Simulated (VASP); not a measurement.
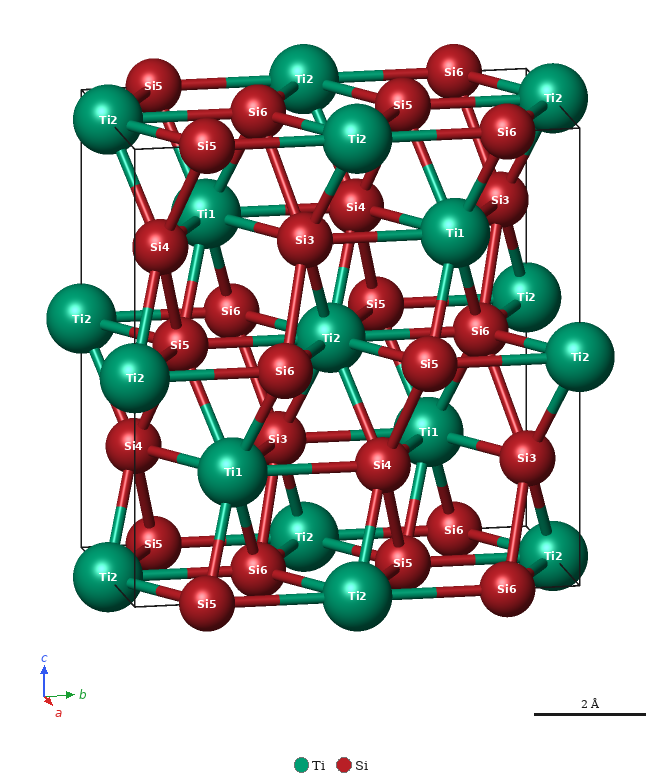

*The input geometry (ball-and-stick view of the cell 4 times as large as that of the calculation, set on its symmetry axes, seen slightly off an axis; atoms are numbered from 1 in the order of the input).*

Run report: TiSi₂, geometry relaxation

The run: geometry relaxation of TiSi₂ (Fddd, 6 atoms in the cell). Method and program: Kohn-Sham DFT of a periodic cell, PBE with MBD, VASP PAW PBE potentials, recommended (VASP 6.6.1).

The structure derives from a Materials Project entry. The run did not end well.

INCAR:
```
SYSTEM = TiSi2
PREC = Accurate
ENCUT = 600
EDIFF = 1E-6
ISMEAR = -1
SIGMA = 0.05
LREAL = .False.
LASPH = .True.
NELM = 80
ALGO = Normal
ISIF = 3
LWAVE = .False.
LCHARG = .False.
GGA = PE
IVDW = 202
IBRION = 2
NSW = 40
EDIFFG = -0.01
```

KPOINTS:
```
regular mesh
0
Gamma
  7 7 7
  0 0 0
```

POSCAR:
```
TiSi2
1.0
    0.0000000000      4.1175163063      4.2628978354
    2.3895119538      0.0000000000      4.2628978354
    2.3895119538      4.1175163063      0.0000000000
Ti Si
2 4
Direct
    0.7500000000      0.7500000000      0.7500000000
    0.5000000000      0.5000000000      0.5000000000
    0.4125656100      0.0874343900      0.4125656100
    0.0874343900      0.4125656100      0.0874343900
    0.1625656100      0.8374343900      0.1625656100
    0.8374343900      0.1625656100      0.8374343900
```

Run on 1 thread of Intel Xeon (Granite Rapids), 64 GiB of memory available, shared host.

Command:
```bash
cat potpaw_PBE.64/Ti_sv/POTCAR potpaw_PBE.64/Si/POTCAR > POTCAR
mpirun -np 1 vasp_std > vasp.out
```

OSZICAR:
```
N       E                     dE             d eps       ncg     rms          rms(c)
DAV:   1     0.411336233127E+03    0.41134E+03   -0.21041E+04  3072   0.196E+03
DAV:   2     0.929926841553E+01   -0.40204E+03   -0.39875E+03  3072   0.527E+02
DAV:   3    -0.406459086292E+02   -0.49945E+02   -0.49350E+02  5496   0.144E+02
DAV:   4    -0.441075406625E+02   -0.34616E+01   -0.34512E+01  4440   0.366E+01
DAV:   5    -0.443279452578E+02   -0.22040E+00   -0.22039E+00  4784   0.785E+00    0.186E+01
DAV:   6    -0.413964584678E+02    0.29315E+01   -0.44515E+01  4432   0.492E+01    0.701E+00
DAV:   7    -0.407653791118E+02    0.63108E+00   -0.90581E+00  4264   0.218E+01    0.503E+00
DAV:   8    -0.407050028545E+02    0.60376E-01   -0.89969E-01  4512   0.787E+00    0.118E+00
DAV:   9    -0.406920695759E+02    0.12933E-01   -0.19611E-01  4408   0.371E+00    0.489E-01
DAV:  10    -0.406925959916E+02   -0.52642E-03   -0.53138E-03  4088   0.631E-01    0.191E-01
DAV:  11    -0.406925759363E+02    0.20055E-04   -0.38411E-03  5032   0.466E-01    0.124E-01
DAV:  12    -0.406925347228E+02    0.41214E-04   -0.87100E-04  4536   0.228E-01    0.150E-02
DAV:  13    -0.406925311192E+02    0.36036E-05   -0.38175E-05  4504   0.568E-02    0.148E-02
DAV:  14    -0.406925303316E+02    0.78753E-06   -0.40346E-06  4000   0.181E-02
```

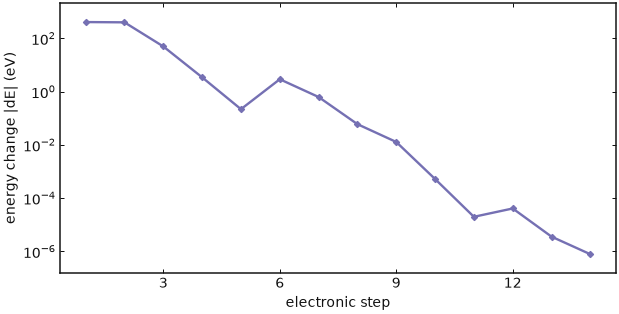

*Convergence of the self-consistent field: energy change |dE| against the electronic step.*

It takes 14 electronic steps. The density is held fixed in the first few steps, and dE rises again when its update begins.

Parts of OUTCAR:
```
SYSTEM = TiSi2
   PREC = Accurate
   ENCUT = 600
   EDIFF = 1E-6
   ISMEAR = -1
   LREAL = .False.
   LASPH = .True.
   NELM = 80
   ISIF = 3
   GGA = PE
   IVDW = 202
   IBRION = 2
   NSW = 40
   EDIFFG = -0.01
  IVDW = 202
  VDW_C6AU =   1044.000   305.000 au
  VDW_ALPHA =   98.000  37.000 au
  VDW_R0AU =    4.516   4.195 au
  VDW_RADIUS =    50.000 A
  VDW_SR =     0.830
  VDW_D =     6.000

 ion  position               nearest neighbor table
   1  0.750  0.750  0.750-   6 2.55   5 2.55   6 2.55   5 2.55   3 2.74   3 2.74   4 2.74   4 2.74
                             3 2.78   4 2.78
   2  0.500  0.500  0.500-   4 2.55   3 2.55   4 2.55   3 2.55   5 2.74   5 2.74   6 2.74   6 2.74
                             5 2.78   6 2.78
   3  0.413  0.087  0.413-   6 2.52   6 2.52   2 2.55   2 2.55   4 2.68   1 2.74   1 2.74   1 2.78
                             4 2.79   4 2.79
   4  0.087  0.413  0.087-   5 2.52   5 2.52   2 2.55   2 2.55   3 2.68   1 2.74   1 2.74   1 2.78
                             3 2.79   3 2.79
   5  0.163  0.837  0.163-   4 2.52   4 2.52   1 2.55   1 2.55   6 2.68   2 2.74   2 2.74   2 2.78
                             6 2.79   6 2.79
   6  0.837  0.163  0.837-   3 2.52   3 2.52   1 2.55   1 2.55   5 2.68   2 2.74   2 2.74   2 2.78
                             5 2.79   5 2.79

  LATTYP: Found a face centered orthorhombic cell.
 ALAT       =     4.7790239076
 B/A-ratio  =     1.7231620456
 C/A-ratio  =     1.7840035613

  Lattice vectors:

 A1 = (   0.0000000000,   4.1175163063,   4.2628978354)
 A2 = (   2.3895119538,   0.0000000000,   4.2628978354)
 A3 = (   2.3895119538,   4.1175163063,   0.0000000000)

Analysis of symmetry for initial positions (statically):
=====================================================================
 Subroutine PRICEL returns:
 Original cell was already a primitive cell.

 Routine SETGRP: Setting up the symmetry group for a
 face centered orthorhombic supercell.

 Subroutine GETGRP returns: Found  8 space group operations
 (whereof  4 operations were pure point group operations)
 out of a pool of  8 trial point group operations.

The static configuration has the point symmetry D_2 .
 The point group associated with its full space group is D_2h.

Analysis of symmetry for dynamics (positions and initial velocities):
=====================================================================
 Subroutine PRICEL returns:
 Original cell was already a primitive cell.

 Routine SETGRP: Setting up the symmetry group for a
 face centered orthorhombic supercell.

 Subroutine GETGRP returns: Found  8 space group operations
 (whereof  4 operations were pure point group operations)
 out of a pool of  8 trial point group operations.

The dynamic configuration has the point symmetry D_2 .
 The point group associated with its full space group is D_2h.

 Subroutine INISYM returns: Found  8 space group operations
 (whereof  4 operations are pure point group operations),
 and found     1 'primitive' translations

----------------------------------------------------------------------------------------

                                     Primitive cell

  volume of cell :      83.8841

  direct lattice vectors                    reciprocal lattice vectors
     0.000000000  4.117516306  4.262897835    -0.209247750  0.121432427  0.117291106
     2.389511954  0.000000000  4.262897835     0.209247750 -0.121432427  0.117291106
     2.389511954  4.117516306  0.000000000     0.209247750  0.121432427 -0.117291106

  length of vectors
     5.926739280  4.886928006  4.760641544     0.268863643  0.268863643  0.268863643

  position of ions in fractional coordinates (direct lattice)
     0.750000000  0.750000000  0.750000000
     0.500000000  0.500000000  0.500000000
     0.412565610  0.087434390  0.412565610
     0.087434390  0.412565610  0.087434390
     0.162565610  0.837434390  0.162565610
     0.837434390  0.162565610  0.837434390

  ion indices of the primitive-cell ions
   primitive index   ion index
                 1           1
                 2           2
                 3           3
                 4           4
                 5           5
                 6           6

----------------------------------------------------------------------------------------

 KPOINTS: regular mesh

Automatic generation of k-mesh.
 Grid dimensions read from file:
 generate k-points for:    7    7    7

 Generating k-lattice:

  Cartesian coordinates                     Fractional coordinates (reciprocal lattice)
    -0.029892536  0.017347490  0.016755872     0.142857143  0.000000000  0.000000000
     0.029892536 -0.017347490  0.016755872     0.000000000  0.142857143 -0.000000000
     0.029892536  0.017347490 -0.016755872     0.000000000 -0.000000000  0.142857143

  Length of vectors
     0.038409092  0.038409092  0.038409092

  Shift w.r.t. Gamma in fractional coordinates (k-lattice)
     0.000000000  0.000000000  0.000000000

 Subroutine IBZKPT returns following result:
 ===========================================

 Found     64 irreducible k-points:

 Following reciprocal coordinates:
            Coordinates               Weight
  0.000000  0.000000  0.000000      1.000000
  0.142857  0.000000  0.000000      8.000000
  0.285714  0.000000  0.000000      8.000000
  0.428571  0.000000  0.000000      8.000000
  0.142857  0.142857  0.000000      2.000000
  0.285714  0.142857  0.000000      8.000000
  0.428571  0.142857  0.000000      8.000000
 -0.428571  0.142857 -0.000000      8.000000
 -0.285714  0.142857 -0.000000      8.000000
 -0.142857  0.142857  0.000000      4.000000
  0.285714  0.285714  0.000000      2.000000
  0.428571  0.285714 -0.000000      8.000000
 -0.428571  0.285714 -0.000000      8.000000
 -0.285714  0.285714 -0.000000      4.000000
  0.428571  0.428571  0.000000      2.000000
 -0.428571  0.428571 -0.000000      4.000000
  0.142857  0.000000  0.142857      2.000000
  0.285714  0.000000  0.142857      8.000000
  0.428571  0.000000  0.142857      8.000000
 -0.428571  0.000000  0.142857      8.000000
 -0.285714 -0.000000  0.142857      8.000000
 -0.142857  0.000000  0.142857      4.000000
  0.000000  0.142857  0.142857      2.000000
  0.285714  0.142857  0.142857      4.000000
 [... further k-points ...]
   k-points           NKPTS =     64   k-points in BZ     NKDIM =     64   number of bands    NBANDS=     24
   number of dos      NEDOS =    301   number of ions     NIONS =      6
   total plane-waves  NPLWV =  76800
   dimension x,y,z NGX =    48 NGY =   40 NGZ =   40
   dimension x,y,z NGXF=    96 NGYF=   80 NGZF=   80
   ions per type =               2   4
   NGX,Y,Z   is equivalent  to a cutoff of  13.46, 13.61, 13.97 a.u.
   NGXF,Y,Z  is equivalent  to a cutoff of  26.93, 27.21, 27.94 a.u.
 SYSTEM =  TiSi2
   PREC   = accura    normal or accurate (medium, high low for compatibility)
   ISTART =      0    job   : 0-new  1-cont  2-samecut
   ICHARG =      2    charge: 1-file 2-atom 10-const
   ISPIN  =      1    spin polarized calculation?
   LNONCOLLINEAR =      F non collinear calculations
   LSORBIT =      F    spin-orbit coupling
   LASPH  =      T    aspherical Exc in radial PAW
   ENCUT  =  600.0 eV  44.10 Ry    6.64 a.u.  11.84  9.76  9.51*2*pi/ulx,y,z
   NELM   =     80;   NELMIN=  2; NELMDL= -5     # of ELM steps
   EDIFF  = 0.1E-05   stopping-criterion for ELM
   LREAL  =      F    real-space projection
   EDIFFG = -.1E-01   stopping-criterion for IOM
   NSW    =     40    number of steps for IOM
   IBRION =      2    ionic relax: 0-MD 1-quasi-New 2-CG
   NFREE  =      1    steps in history (QN), initial steepest desc. (CG)
   ISIF   =      3    stress and relaxation
   ISYM   =      2    0-nonsym 1-usesym 2-fastsym
   POTIM  = 0.5000    time-step for ionic-motion
   TEBEG  =    0.0;   TEEND  =   0.0 temperature during run
   PSTRESS=    0.0 pullay stress
   NELECT =      40.0000    total number of electrons
   NUPDOWN=      -1.0000    fix difference up-down
   EMIN   =  10.00;   EMAX   =-10.00  energy-range for DOS
   EFERMI =   0.00;   METHOD = LEGACY
   ISMEAR =    -1;   SIGMA  =   0.05  broadening in eV -4-tet -1-fermi 0-gaus
   EFERMI_NEDOS =   21; number of points for ismear=-14 and -15
   IALGO  =     38    algorithm
   IMIX   =      4    mixing-type and parameters
     AMIX     =   0.40;   BMIX     =  1.00
     AMIX_MAG =   1.60;   BMIX_MAG =  1.00
  volume/ion in A,a.u.               =      13.98        94.35
  Fermi-wavevector in a.u.,A,eV,Ry     =   1.278994  2.416947 22.256742  1.635824
  Thomas-Fermi vector in A             =   2.411504
   LORBIT       =      0    0 simple, 1 ext, 2 COOP (PROOUT), +10 PAW based schemes
   GGA     = PE    functional components
   LHFCALC =     F    Hartree Fock is set to
   AEXX    =    0.0000 exact exchange contribution
   IVDW    =   202    specifies the selected vdW correction
   LEPSILON=     F    determine dielectric tensor
   LRPA    =     F    only Hartree local field effects (RPA)
 conjugate gradient relaxation of ions
 non-spin polarized calculation
  energy-cutoff  :      600.00
  volume of cell :       83.88
 maximum number of plane-waves:      2831
   NGX = 23   NGY = 19   NGZ = 19

 number of electron      39.9999999 magnetization

 Free energy of the ion-electron system (eV)
  ---------------------------------------------------
  ext. energy  EPLUGINS =         0.00000000
  ---------------------------------------------------
  free energy    TOTEN  =       -40.69253033 eV

  energy without entropy =      -40.67231321  energy(sigma->0) =      -40.68242177

 E-fermi :  10.1848     XC(G=0): -11.7366     alpha+bet :-18.1346

 val. band max:       10.1832985186   @ k =  -0.1429   0.1429   0.1429
 cond. band min:      10.1963450386   @ k =  -0.2857   0.1429  -0.0000
 fundamental gap:      0.0130465200
 Fermi energy:        10.1848063277

 k-point     1 :       0.0000    0.0000    0.0000
  band No.  band energies     occupation
      1     -46.0741      2.00000
      2     -46.0455      2.00000
      3     -22.4539      2.00000
      4     -22.4508      2.00000
      5     -22.3613      2.00000
      6     -22.3465      2.00000
      7     -22.3412      2.00000
      8     -22.3248      2.00000
      9      -2.4122      2.00000
     10       3.4827      2.00000
     11       4.4398      2.00000
     12       4.7831      2.00000
     13       5.1429      2.00000
     14       6.4250      2.00000
     15       6.4569      2.00000
     16       7.6821      2.00000
     17       7.9132      2.00000
     18       8.1156      2.00000
     19       8.4070      2.00000
     20       8.8349      2.00000
     21       9.2580      2.00000
     22      12.2619      0.00000
     23      13.3194      0.00000
     24      13.5314      0.00000

 k-point     2 :       0.1429    0.0000    0.0000
  band No.  band energies     occupation
      1     -46.0730      2.00000
      2     -46.0466      2.00000
      3     -22.4549      2.00000
      4     -22.4482      2.00000
      5     -22.3680      2.00000
      6     -22.3467      2.00000
      7     -22.3390      2.00000
      8     -22.3248      2.00000
      9      -2.1983      2.00000
     10       3.2051      2.00000
     11       3.6047      2.00000
     12       4.6686      2.00000
     13       5.5075      2.00000
     14       6.3613      2.00000
     15       6.8702      2.00000
     16       7.4342      2.00000
     17       8.0401      2.00000
     18       8.1305      2.00000
     19       8.9111      2.00000
     20       9.0084      2.00000
     21       9.2440      2.00000
     22      12.0546      0.00000
     23      13.1384      0.00000
     24      13.2086      0.00000

 k-point     3 :       0.2857    0.0000    0.0000
  band No.  band energies     occupation
      1     -46.0702      2.00000
      2     -46.0493      2.00000
      3     -22.4593      2.00000
      4     -22.4388      2.00000
      5     -22.3842      2.00000
      6     -22.3454      2.00000
      7     -22.3358      2.00000
      8     -22.3245      2.00000
      9      -1.5844      2.00000
     10       2.2807      2.00000
     11       2.7791      2.00000
     12       4.5409      2.00000
     13       5.3198      2.00000
     14       6.0653      2.00000
     15       7.1259      2.00000
     16       7.6302      2.00000
     17       8.4337      2.00000
     18       8.8554      2.00000
     19       9.1074      2.00000
     20       9.4458      2.00000
     21      10.0318      1.91046
     22      11.5312      0.00000
     23      12.7160      0.00000
     24      12.7931      0.00000

 k-point     4 :       0.4286    0.0000    0.0000
  band No.  band energies     occupation
      1     -46.0672      2.00000
      2     -46.0521      2.00000
      3     -22.4628      2.00000
      4     -22.4275      2.00000
      5     -22.4017      2.00000
      6     -22.3411      2.00000
      7     -22.3362      2.00000
      8     -22.3241      2.00000
      9      -0.7127      2.00000
     10       1.0297      2.00000
     11       2.4866      2.00000
     12       4.4239      2.00000
     13       5.1665      2.00000
     14       5.6516      2.00000
     15       7.3921      2.00000
     16       7.9312      2.00000
     17       8.1859      2.00000
     18       9.0969      2.00000
     19      10.0447      1.88548
     20      10.2125      0.73005
     21      10.9804      0.00000
     22      11.4132      0.00000
     23      12.0316      0.00000
     24      12.5315      0.00000

 k-point     5 :       0.1429    0.1429    0.0000
  band No.  band energies     occupation
      1     -46.0726      2.00000
      2     -46.0469      2.00000
      3     -22.4515      2.00000
      4     -22.4454      2.00000
      5     -22.3738      2.00000
      6     -22.3442      2.00000
      7     -22.3337      2.00000
      8     -22.3319      2.00000
      9      -2.2448      2.00000
     10       2.5793      2.00000
     11       4.5077      2.00000
     12       4.7983      2.00000
     13       6.0592      2.00000
     14       6.2821      2.00000
     15       6.3279      2.00000
     16       7.3572      2.00000
     17       8.2761      2.00000
     18       8.2905      2.00000
     19       8.4593      2.00000
     20       8.8789      2.00000
     21       9.1778      2.00000
     22      11.9283      0.00000
     23      13.3607      0.00000
     24      13.5274      0.00000

 [... the levels of 18 k-points are left out ...]

 k-point    24 :       0.2857    0.1429    0.1429
  band No.  band energies     occupation
      1     -46.0713      2.00000
      2     -46.0482      2.00000
      3     -22.4574      2.00000
      4     -22.4333      2.00000
      5     -22.3854      2.00000
      6     -22.3414      2.00000
      7     -22.3392      2.00000
      8     -22.3258      2.00000
      9      -2.0715      2.00000
     10       2.6500      2.00000
     11       3.1294      2.00000
     12       5.3957      2.00000
     13       5.8709      2.00000
     14       6.6575      2.00000
     15       6.7867      2.00000
     16       7.2863      2.00000
     17       8.1956      2.00000
     18       8.4321      2.00000
     19       8.6481      2.00000
     20       8.7675      2.00000
     21       9.2015      2.00000
     22      11.8014      0.00000
     23      13.1992      0.00000
     24      13.3247      0.00000

 [... further k-points ...]

------------------------ aborting loop because EDIFF is reached ----------------------------------------

  Hirshfeld charges:
            ion         q(e)
   ------------------------------
      1     Ti       0.19951214
      2     Ti       0.19951214
      3     Si      -0.09975609
      4     Si      -0.09975605
      5     Si      -0.09975605
      6     Si      -0.09975609
 -----------------------------------------------------------------------------
|                                                                             |
|     EEEEEEE  RRRRRR   RRRRRR   OOOOOOO  RRRRRR      ###     ###     ###     |
|     E        R     R  R     R  O     O  R     R     ###     ###     ###     |
|     E        R     R  R     R  O     O  R     R     ###     ###     ###     |
|     EEEEE    RRRRRR   RRRRRR   O     O  RRRRRR       #       #       #      |
|     E        R   R    R   R    O     O  R   R                               |
|     E        R    R   R    R   O     O  R    R      ###     ###     ###     |
|     EEEEEEE  R     R  R     R  OOOOOOO  R     R     ###     ###     ###     |
|                                                                             |
|     Error(vdw_tsscs_range_separated_k): alphaTSscreened(pp)<=0 3            |
|     -42.956                                                                 |
|                                                                             |
|       ---->  I REFUSE TO CONTINUE WITH THIS SICK JOB ... BYE!!! <----       |
|                                                                             |
 -----------------------------------------------------------------------------
```

Outcome:

| quantity | value |
| --- | --- |
| outcome | ended with an error |
| space group (tolerance 0.01 Å) | Fddd (70) |
| wall time | 94 s |

What went wrong:

The run ended with an error. Further notes kept with the run: Error(vdw_tsscs_range_separated_k): alphaTSscreened(pp)<=0 3 -42.956 ---->  I REFUSE TO CONTINUE WITH THIS SICK JOB ... BYE!!! <----.
